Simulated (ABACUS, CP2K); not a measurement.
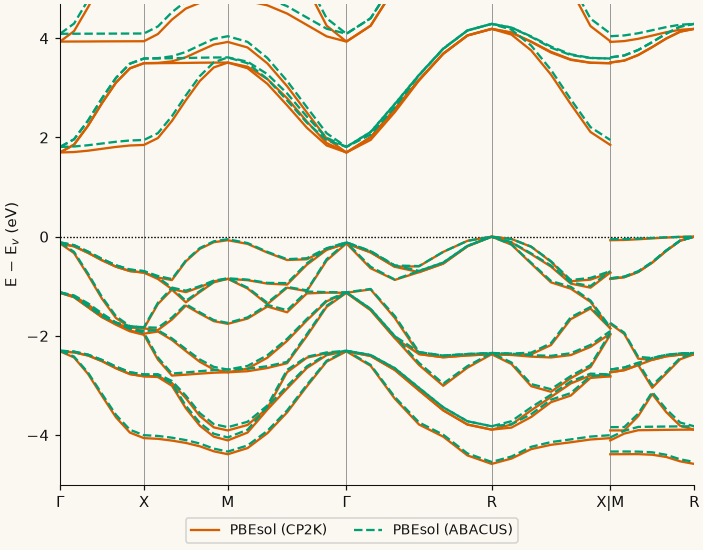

Band structures of cubic perovskite-type BaTiO3, space group Pm-3m (No. 221), 5 atoms in the cell (cubic a = 4.006 Å), by two programs with one functional on the same cell. Each is counted from its own valence-band top.

> How do the runs compare?

PBEsol (CP2K) gives a gap of 1.70 eV along the path and PBEsol (ABACUS) gives a gap of 1.81 eV along the path. Over the top 3 filled bands the two differ by 0.02 eV on average.

Settings. PBEsol (CP2K): POTENTIAL_UZH Ba GTH-PBE-q10, Ti GTH-PBE-q12, O GTH-PBE-q6; TZVP-MOLOPT-PBE-GTH basis, no spin polarisation, no spin-orbit coupling, 7×7×7 k mesh, Fermi-Dirac smearing of 0.01 eV (CP2K 2026.2). PBEsol (ABACUS): SPMS ONCV 1.0 PBE, no spin polarisation, no spin-orbit coupling, 1143 eV cutoff, Fermi-Dirac smearing of 0.05 eV (ABACUS 3.10.1).

Bands are joined in order of energy. The potentials were made for another functional. LDA, GGA and most meta-GGA functionals understate gaps. BaTiO3 is cubic only at high temperature; at room temperature it is distorted. PBEsol (ABACUS): the density is read from an earlier self-consistent run, whose mesh may be coarse. PBEsol (CP2K): the basis of atomic orbitals isn't converged, which shifts gaps and empty levels.

Wall-clock times with 5 atoms in the input: PBEsol band structure in CP2K, 50 s on 4 MPI ranks of Arm Neoverse V2. The hosts were shared, so the times are rough.
